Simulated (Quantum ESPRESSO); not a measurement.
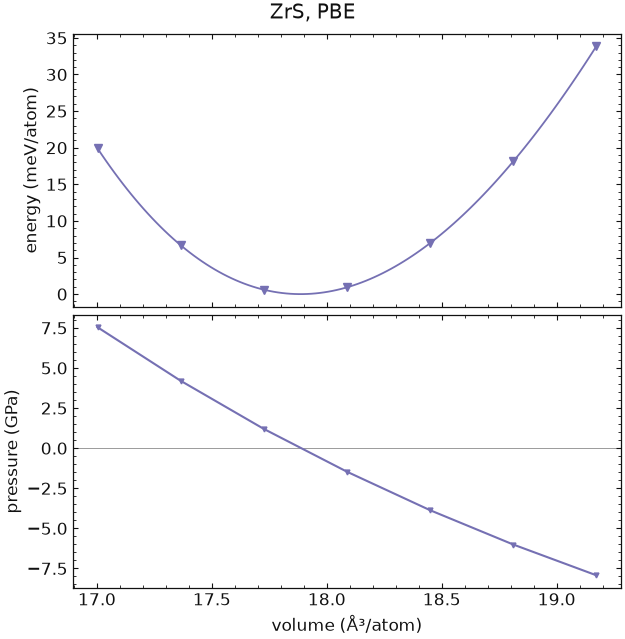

The plot gives the computed energy and pressure against volume for ZrS, space group Fm-3m (No. 225).

Cell as given: a = 3.712 Å, b = 3.712 Å, c = 3.712 Å, α = 60.00°, β = 60.00°, γ = 60.00°; 2 atoms.

Calculation (Quantum ESPRESSO 7.5): plane-wave DFT, spinors without magnetism; energies at scaled volumes of the given cell, shape and fractions fixed, counted from the fit's minimum, third-order Birch-Murnaghan fit. Level: PBE, spin-orbit coupling, no spin polarisation.

```
       setting                           value
        k mesh                           9×9×9
   occupations                     Fermi–Dirac
smearing width                         0.05 eV
    potentials  PseudoDojo 0.4 FR PBE standard
   wave cutoff                          898 eV
density cutoff                         3592 eV
```

The numbers behind the figure:

| volume (Å³/atom) | energy (meV/atom) | pressure (GPa) |
| --- | --- | --- |
| 17.00 | 19.91 | 7.54 |
| 17.36 | 6.68 | 4.20 |
| 17.73 | 0.60 | 1.20 |
| 18.09 | 0.93 | −1.47 |
| 18.45 | 6.97 | −3.87 |
| 18.81 | 18.14 | −6.01 |
| 19.17 | 33.89 | −7.93 |

Timing: the PBE equation of state with spin-orbit coupling behind this (2 atoms in its input) took 18 min on one thread of Arm Neoverse N1. Launch command: `OMP_NUM_THREADS=1 pw.x -in pw.in > pw.out`. The host was shared with other jobs.
